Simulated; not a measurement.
Run report: Ta2O5, single-point calculation

Ta2O5 (Pmm2, 7 atoms in the cell), computed with DFT r2SCAN, scalar-relativistic, plane waves, PAW, no spin polarisation.

The structure derives from a Materials Project entry. It belongs to a series of runs on one base structure; here: mode 1 (-386.6 1/cm) frozen in, largest displacement +0.163 A. Figures and captions count atoms from 1; the log counts them from 0 in places.

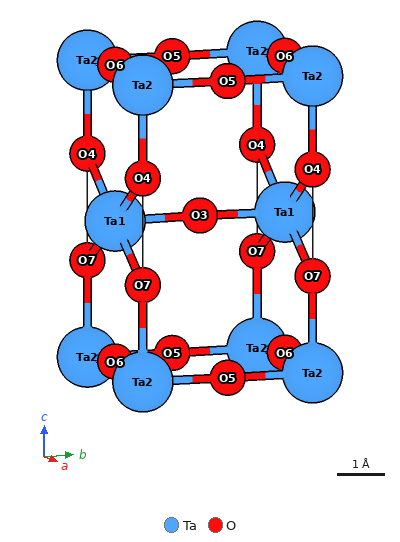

**Figure 1.** The structure (ball-and-stick view of the cell of the calculation, seen slightly off an axis; atoms are numbered from 1 in the order of the input). An atom can appear more than once, as a periodic image.

**Input**
```yaml
crystal:
  lattice:
    - [3.6656528721, 0.0, 0.0]
    - [0.0, 3.8573466781, 0.0]
    - [0.0, 0.0, 6.4561877307]
  atoms:
    - { symbol: Ta, position: [0.5, 0.0, 0.4985774869] }
    - { symbol: Ta, position: [0.0, 0.0, -0.0014849686] }
    - { symbol: O, position: [0.5, 0.5, 0.5021485801] }
    - { symbol: O, position: [0.0, 0.0, 0.683896108] }
    - { symbol: O, position: [0.0, 0.5, -0.0028926618] }
    - { symbol: O, position: [0.5, 0.0, 0.0251696522] }
    - { symbol: O, position: [0.0, 0.0, 0.324561793] }
basis:
  ecutwfc: 500
kpoints:
  mp_grid: { grid: [8, 8, 4] }
hamiltonian:
  xc: r2scan
scf:
  occupations: { method: gaussian, width: 0.05 }
output:
  forces: true
  stress: true
  eigenvalues: true
  write_density: true
  write_potential: true
  elf: true
  volumetric_format: npy
```

Hardware: 2 threads of Oxide Virtual Turin-like (Zen 5), 32 GiB of memory available, shared host.

Launched with:
```bash
dft run input.yaml --threads 2 --pin off --max-ram 5120MiB --backend cpu --events-out ev --progress --plain --runs-dir out
```

**Log**
```
Engine: dft, x86_64-unknown-linux-gnu
Pseudopotentials: kind: paw
Pseudopotential: Ta, paw, valence charge 13, recommended cutoff 500 eV (meta_gga), Ta.paw
Pseudopotential: O, paw, valence charge 6, recommended cutoff 500 eV (meta_gga), O.paw
Functional definition: r2SCAN
  parameter k0 = 0.174
  parameter k1 = 0.065
  parameter a1 = 4.9479
  exchange = r2scan_x(k0 = k0, k1 = k1, a1 = a1)
  correlation = r2scan_c
Crystal: 7 atoms, lattice volume = 91.289 Å³
Basis set: ecut = 500 eV, 2333 PW (Γ), exchange–correlation on 108×120×192 points (64 copies of the dense FFT grid, shifted against one another)
Bands: 35, of which v1, the nominal top of the filled ones, is band 28 counted from 1 (27 counted from 0)
Symmetry: 4 space group operations
Space group: Pmm2 (ITA 25), of the structure as read, at distance tolerance 4.5e-5 Å
k-points: 75 of 256 (time reversal used)
Non-local potential: Ta, projectors of the file, l = 0: 3, l = 1: 2, l = 2: 2, l = 3: 1
Non-local potential: O, projectors of the file, l = 0: 2, l = 1: 2, l = 2: 1
PAW form: soft (Blöchl's): semilocal exchange-correlation on the pseudo side does not see the compensation charge
PAW frozen core: Ta, regenerated for the run's functional (the file was generated under x = pbe(κ = 0.804, μ = 0.2195149727645171), c = pbe(β = 0.06672455060314922))
PAW frozen core: O, regenerated for the run's functional (the file was generated under x = pbe(κ = 0.804, μ = 0.2195149727645171), c = pbe(β = 0.06672455060314922))
PAW one-centre angular grid: Ta, 590 points (default); XC on 160 Gauss nodes
PAW one-centre angular grid: O, 302 points (default); XC on 160 Gauss nodes
Initial density: superposition of atomic densities (neutral atoms: chi_scale 0, normalization atom), corrected by the library's trained network
Initial wavefunctions: pseudopotential atomic-orbital guess
Functional: x = r2scan, c = r2scan; τ floored in thin density (d = 2e-4 eV/Å³)
SCF iter   1: F=—  HF=-22737.890211 eV  |F-HF|=—  |Δ(HF+E_count)|=         —  Δρ=1.61e-2  dr2=3.29e-1  dr2_τ=5.12e-1  ethr=1.77e-3  ⟨swp⟩=6.0  Hψ=10900  notcnv=0
preconditioner: auto → Resta (q_TF=auto, 2.515 Å⁻¹)  ε∞=5.4  [insulator: Δε(μ)=1.398 eV  Ē_g=11.747 eV  σ=0.050 eV  W_gap=1.00  n_scr=20 (ndim 8)  ℏωp=24.6 eV  f_vac=0.100  D(μ)=0.00/eV (n_scr^D=0)  ε∞_Penn≈5.4]
SCF iter   2: F=—  HF=-22737.919882 eV  |F-HF|=—  |Δ(HF+E_count)|=   2.97e-2  Δρ=7.73e-3  dr2=3.23e-2  dr2_τ=1.56e-2  ethr=5.88e-4  ⟨swp⟩=2.7  Hψ=5027  notcnv=0  defer=155
SCF iter   3: F=—  HF=-22737.919249 eV  |F-HF|=—  |Δ(HF+E_count)|=   6.32e-4  Δρ=3.55e-3  dr2=1.15e-2  dr2_τ=7.62e-4  ethr=5.76e-5  ⟨swp⟩=2.1  Hψ=3792  notcnv=0  defer=155
SCF iter   4: F=—  HF=-22737.918199 eV  |F-HF|=—  |Δ(HF+E_count)|=   1.05e-3  Δρ=8.66e-4  dr2=7.97e-4  dr2_τ=1.15e-4  ethr=2.05e-5  ⟨swp⟩=2.9  Hψ=4553  notcnv=0  defer=155
SCF iter   5: F=—  HF=-22737.918164 eV  |F-HF|=—  |Δ(HF+E_count)|=   3.44e-5  Δρ=4.36e-4  dr2=1.75e-4  dr2_τ=2.37e-5  ethr=1.42e-6  ⟨swp⟩=2.0  Hψ=3889  notcnv=0  defer=155
SCF iter   6: F=—  HF=-22737.918172 eV  |F-HF|=—  |Δ(HF+E_count)|=   7.48e-6  Δρ=1.36e-4  dr2=1.93e-5  dr2_τ=2.02e-6  ethr=3.13e-7  ⟨swp⟩=2.0  Hψ=3616  notcnv=0  defer=155
SCF iter   7: F=—  HF=-22737.918173 eV  |F-HF|=—  |Δ(HF+E_count)|=   9.94e-7  Δρ=8.59e-5  dr2=5.59e-6  dr2_τ=8.07e-7  ethr=3.45e-8  ⟨swp⟩=2.0  Hψ=4031  notcnv=0  defer=155
SCF iter   8: F=—  HF=-22737.918172 eV  |F-HF|=—  |Δ(HF+E_count)|=   3.28e-7  Δρ=2.02e-5  dr2=3.54e-7  dr2_τ=4.02e-8  ethr=9.99e-9  ⟨swp⟩=2.0  Hψ=3911  notcnv=0  defer=155
SCF iter   9: F=-22737.918172 eV  HF=-22737.918172 eV  |F-HF|=2.78e-8  |Δ(HF+E_count)|=   1.55e-7  Δρ=7.55e-6  dr2=5.01e-8  dr2_τ=4.95e-9  ethr=1.79e-10  ⟨swp⟩=14.6  Hψ=18818  notcnv=0
SCF 1 converged in 9 iterations: F = -22737.918172 eV  dr2 = 5.01e-8
  greatest PAW one-centre occupation: 0.998 electrons in one spin orbital (limit 2), on the Ta atom at site 0 (counted from 0), in its partial waves of l = 0
SCF converged after 9 iterations
Free energy (F): -22737.918172 eV
Harris-Foulkes:  -22737.918172 eV  (|F-HF|=2.78e-8)
Internal energy: -22737.918172 eV  (E = F + TS)
E sigma→0 (E₀):  -22737.918172 eV
Fermi energy:    8.791391 eV
--- Per-component energies (eV) ---
  E_band       = -547.369949
  E_kinetic    = 1605.643179
  E_local      = -3787.575463  (includes V_loc(G=0)·N_el)
  E_nonlocal   = 264.851593
  E_hartree    = 1353.230618
  E_xc         = -772.459716
  E_vxc        = -967.296385  (∫ρ·V_xc dr)
  E_paw        = -17645.946228  (= ΣΔE_a)
  E_vpaw       = -425.561650  (= ΣTr[D̂ρ^β])
  E_aug_tail   = 0.005016  (compensation charges beyond the density's cutoff)
  E_vtau       = 56.102927  (kinetic-family band-sum trace: ∫τ·v_τ [+ j·A + Jᵃ·Aᵃ] dr)
  E_ewald      = -3753.994906
  E_core_change = -1.672265  (= ΣΔE_core)
  E_smearing   = -0.000000  (= −TS)
  E_closure    = -0.000000  (closes the sum)
  Σ components = -22737.918172   (vs F -22737.918172, Δ=0.00e0)
--- Forces (eV/Å), atoms counted from 1 ---
  atom   1  Ta     0.00000000     0.00000000    -0.90785916
  atom   2  Ta    -0.00000000     0.00000000    -0.56570971
  atom   3  O      0.00000000     0.00000000     0.12230142
  atom   4  O     -0.00000000    -0.00000000     0.18906748
  atom   5  O     -0.00000000     0.00000000    -0.14419376
  atom   6  O      0.00000000     0.00000000     1.04073143
  atom   7  O      0.00000000     0.00000000     0.26576657
  max |Σ_I F_I| component: 1.04e-4 eV/Å
--- Stress (GPa, compression-positive) ---
       -3.528528       0.000000       0.000000
        0.000000      -0.204527       0.000000
        0.000000       0.000000       0.367411
  P = ⅓ Tr σ = -1.1219 GPa (-11.219 kbar)
--- Band table (eV; the first three rows and the last of 75) ---
  k-point 0: bands = ["-63.4441", "-60.9178", "-29.3171", "-29.0481", "-28.9075", "-27.0555", "-26.9115", "-26.7033", "-11.7933", "-11.4369", "-11.0664", "-9.7626", "-9.7318", "1.5269", "2.4921", "4.5478", "4.5727", "4.6765", "5.2694", "5.4176", "5.6613", "5.9401", "6.2605", "6.3483", "6.7516", "7.4286", "7.5404", "7.5670", "9.3601", "9.7833", "10.0927", "11.3023", "11.5797", "12.2994", "13.6215"]
  k-point 1: bands = ["-63.4441", "-60.9178", "-29.3164", "-29.0481", "-28.9075", "-27.0555", "-26.9131", "-26.7032", "-11.7286", "-11.4424", "-10.9944", "-9.9568", "-9.7235", "1.9811", "2.5769", "4.4083", "4.5945", "4.6423", "5.2475", "5.2714", "5.7756", "5.8885", "6.2212", "6.2752", "6.2913", "7.1527", "7.5294", "7.5837", "9.6771", "9.7882", "10.2086", "11.2943", "11.8657", "12.1526", "14.2069"]
  k-point 2: bands = ["-63.4441", "-60.9178", "-29.3156", "-29.0481", "-28.9074", "-27.0556", "-26.9146", "-26.7033", "-11.6621", "-11.4510", "-10.8694", "-10.1935", "-9.7230", "2.6120", "2.6755", "4.2533", "4.5463", "4.6105", "5.2034", "5.2339", "5.3984", "5.8497", "5.9066", "6.2068", "6.2844", "7.0580", "7.5191", "7.5977", "9.7932", "10.0019", "10.3406", "11.2862", "11.9900", "12.1965", "14.6839"]
  k-point 74: bands = ["-63.4415", "-60.9151", "-29.2910", "-29.1740", "-29.0209", "-27.3287", "-26.8924", "-26.8350", "-10.5412", "-10.2565", "-9.9654", "-9.1042", "-8.1827", "0.6956", "1.1208", "1.7458", "2.3301", "2.6079", "2.7109", "3.8972", "4.1079", "4.3957", "4.7811", "5.0038", "5.1375", "6.0842", "7.5202", "8.4007", "9.8359", "12.0648", "12.4326", "13.2314", "14.4259", "14.9755", "16.2366"]
```

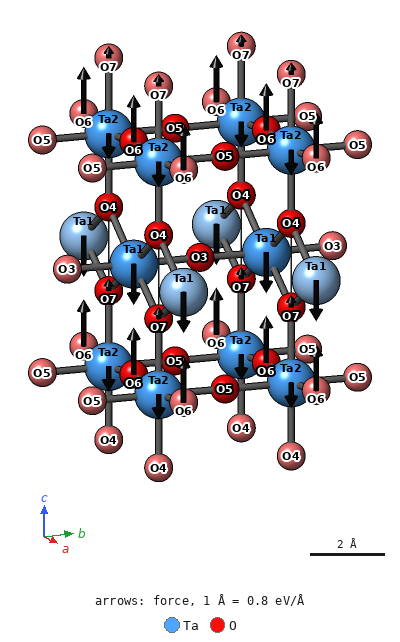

**Figure 2.** Forces on the atoms as black arrows (ball-and-stick view of the cell of the calculation, seen slightly off an axis; neighbours outside the cell are drawn fainter; atoms are numbered from 1 in the order of the input). The largest act on O6 (1.04 eV/Å); Ta1 (0.91 eV/Å); Ta2 (0.57 eV/Å). The geometry is not a stationary point of this energy.

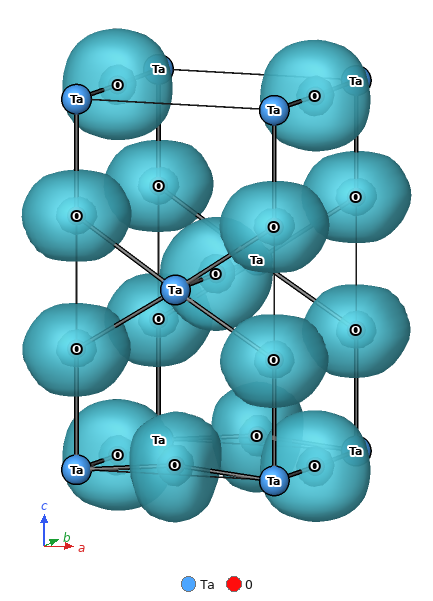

**Figure 3.** Isosurface of the electron localisation function at 0.65 (cyan), seen slightly off an axis. Only the valence region is drawn (cores and ρ < 0.01 e/Å³ removed). Sticks mark near contacts. The outline is the cell set on symmetry axes. Profiles from the grid: Ta–O (1.84 Å): the ELF peaks at about 0.85 in the valence shell of O, 0.5 Å from its nucleus, and drops to about 0.25 between the two atoms. Ta–O (1.93 Å): the ELF peaks at about 0.85 in the valence shell of O, 0.6 Å from its nucleus, and drops to about 0.20 between the two atoms. Core electrons are frozen (PAW), so the fields are smoothed inside the atomic spheres.

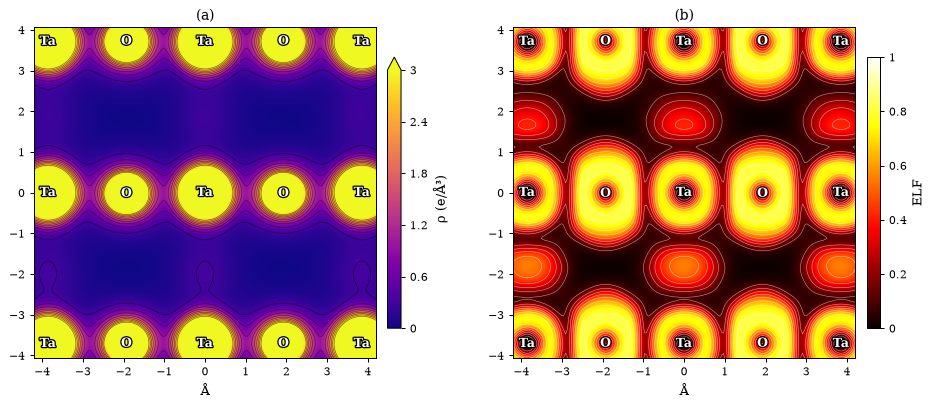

**Figure 4.** (a) valence electron density; (b) electron localisation function on the (101) plane of the conventional cell. The section cuts through Ta and O sites. Ta–O (1.93 Å): ρ is about 1 e/Å³ halfway; the ELF peaks at about 0.85 in the valence shell of O, 0.6 Å from its nucleus, and drops to about 0.20 between the two atoms. Away from the nuclei the density in this plane falls to 0.02 e/Å³ at its lowest. The strong features right at Ta lie inside the PAW spheres (semicore, d or f shells) and say nothing about bonding.

**Results in brief**

- outcome: converged
- space group (tolerance 0.01 Å): Pmm2 (25)
- electrons treated: 56
- free energy: −22737.9182 eV
- Fermi energy: 8.791 eV
- gap on the k-point mesh: 0.77 eV
- pressure: −1.12 GPa
- largest force (length of the vector): 1.041 eV/Å
- wall time: 26 s (CPU time 50 s)
- peak memory: 0.64 GiB

Spin–orbit coupling is left out, which matters for Ta.
